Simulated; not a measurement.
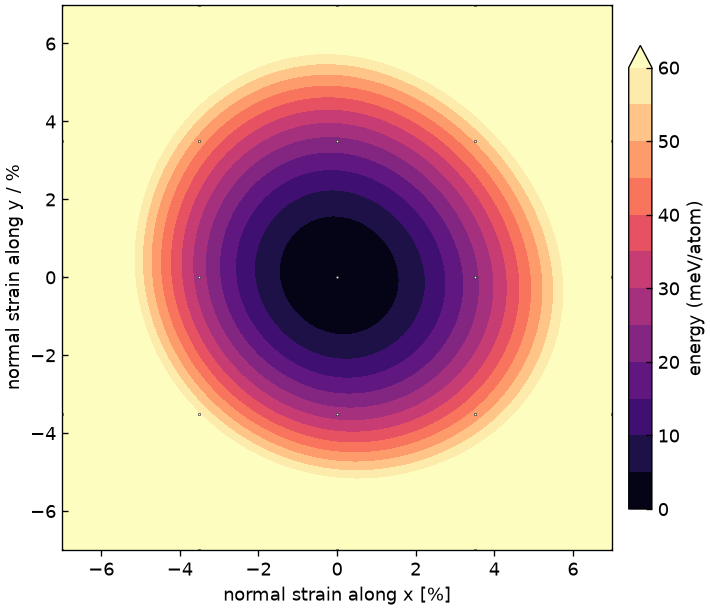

C (R-3m, No. 166; 10 atoms in the cell). The energy is mapped over two homogeneous strains (x along [1 0 0], y along [1 2 0], z along [0 0 1] of the conventional cell). The first coordinate is: normal strain along x; the second: normal strain along y. Nothing is relaxed (fractional coordinates fixed). The grid has 5 × 5 points. Points are written as (first, second). Energies: meV/atom, counted from the lowest grid point. Method: DFT PBE, scalar-relativistic, plane waves, PAW. Settings: cutoff 520 eV, k-mesh 12×12×12, gaussian smearing 0.05 eV, no spin polarisation.

In the figure: filled contours, dots at the grid points, one colour for all values above the top of the scale. Between grid points the surface is interpolated.

Question: Where is the minimum, and how stiff is the crystal against these two strains (in GPa)?

Answer: The interpolated minimum is at 0.0 % and 0.0 %. Divided by the cell volume of 57.0 Å³, the second derivatives of the energy there are about 1200 GPa along the first strain and 1200 GPa along the second, with a cross term of about 93 GPa (clamped ions). Round the minimum the two coordinates are weakly coupled (coupling 0.08 in units of the two stiffnesses).

PAW datasets: the set soft_1.

The run behind this (10 atoms in its input) needed 22 min of wall time on 2 threads of Arm Neoverse N1. Launch command: `dft run input.yaml --threads 2 --pin off --max-ram 4096MiB --backend cpu --events-out ev --progress --plain --runs-dir out`. The host was shared with other jobs. The program was a development build.
